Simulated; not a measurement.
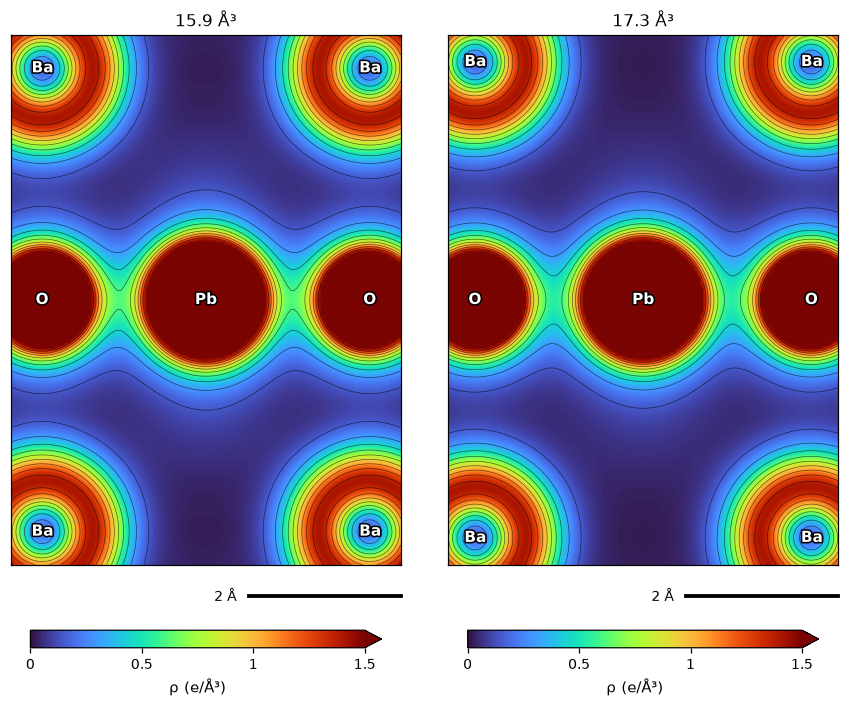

BaPbO$_{3}$. The valence pseudo-density of cells scaled evenly to different volumes (given per atom above each panel), on the (011̄) plane of each (indices in the axes of the cell below), at one length scale and on one colour scale.

A structure from a database of computed crystals, not necessarily the ambient phase.

Method: Kohn-Sham DFT of a periodic cell, PBEsol, built-in PAW.

In a PAW calculation such maps are meaningful between the atoms, not at the nuclei.

The largest cell:

```yaml
crystal:
  lattice:
    - [4.41963, 0.00000, 0.00000]
    - [0.00000, 4.41963, 0.00000]
    - [0.00000, 0.00000, 4.41963]
  atoms:
    - { symbol: Pb, position: [0.00000, 0.00000, 0.00000] }
    - { symbol: Ba, position: [0.50000, 0.50000, 0.50000] }
    - { symbol: O, position: [0.50000, 0.00000, 0.00000] }
    - { symbol: O, position: [0.00000, 0.00000, 0.50000] }
    - { symbol: O, position: [0.00000, 0.50000, 0.00000] }
```

| volume (Å³/atom) | Pb–O contact in the plane (Å) | ρ at its midpoint (e/Å³) | pressure (GPa) | 
| --- | --- | --- | --- |
| 15.94 | 2.152 | 0.640 | −1.7 | 
| 16.27 | 2.166 | ? | ? | 
| 17.27 | 2.210 | 0.564 | −8.4 | 

Question: Estimate the missing row, and compare with the calculation.

Answer: Over the known rows ln ρ falls by 2.18 per Å of Pb–O distance (the line through the two), which gives 0.621 e/Å³ at 2.166 Å; the calculation gives 0.621 e/Å³. For the pressure, a straight line in volume between the neighbouring rows gives −3.4 GPa; the calculation gives −3.7, lower because pressure rises ever faster on compression.

Run times: 3 timed runs behind this (PBEsol single point; inputs of 5 atoms) took 4.3 to 4.9 s of wall time each, on one thread of Intel Xeon at 2.3 GHz. Launch command: `dft run input.yaml --threads 1 --pin off --max-ram 3584MiB --backend cpu --events-out ev --progress --plain --runs-dir out`. The hosts were shared, so the times are rough. The program was a development build.
